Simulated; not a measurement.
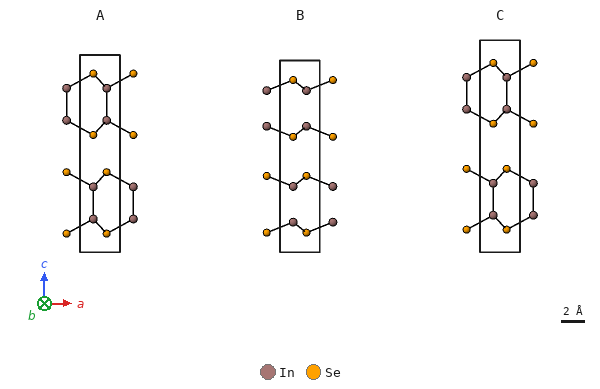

3 geometries from one relaxation of crystalline InSe (set up in P6_3/mmc) (coarse preliminary run), in shuffled order. Style: ball-and-stick. Shown: the cell of the calculation, along the b axis.

The calculation used DFT PBE, scalar-relativistic, plane waves, PAW. Set-up: plane-wave cutoff 420 eV; k-point mesh 6 × 6 × 1; occupations gaussian; smearing width 0.1 eV; no spin polarisation; cell and atoms relaxed; force threshold 0.04 eV/Å; at most 70 steps.

Q: Order the frames from highest to lowest energy.

A: B, A, C. They are steps 0, 2, 7, at +1.926 eV per cell of the calculation, +48.6 meV per cell of the calculation relative to the last. After 6 accepted moves (7 points after the start) the energy has fallen by 1.926 eV per cell of the calculation. Largest force component: 2.9 eV/Å at the start, 0.003 eV/Å at the end. Pressure: 7.65 GPa at the start and 0.05 GPa at the end. The SCF was repeated once at an unchanged geometry on a basis and grid sized afresh for the cell, which shifted the energy by 4.8 meV per cell of the calculation at most. The largest moves relative to the cell, 0.33 Å, are those of In atoms. By element the largest moves are In 0.33 Å, Se 0.08 Å. Cell: a = b 4.050 → 4.086 Å (+0.9 %), c 16.930 → 18.710 Å (+10.5 %). Volume +12.5 %. Some distances before and after: In–In 3.149 → 2.823 Å, In–Se 2.517 → 2.681 Å. Bond angles that change, for instance: Se–In–Se 107.1° → 99.3°, In–Se–In 107.1° → 99.3°. The space group stays P6_3/mmc (No. 194). Cost: 53 s on 1 thread of Intel(R) Xeon(R) Platinum 8375C CPU @ 2.90GHz (Ice Lake), on a shared host, peak memory 0.57 GiB.

Limits of the set-up: without a dispersion correction the spacing of layers or molecules that only dispersion holds together is unreliable.
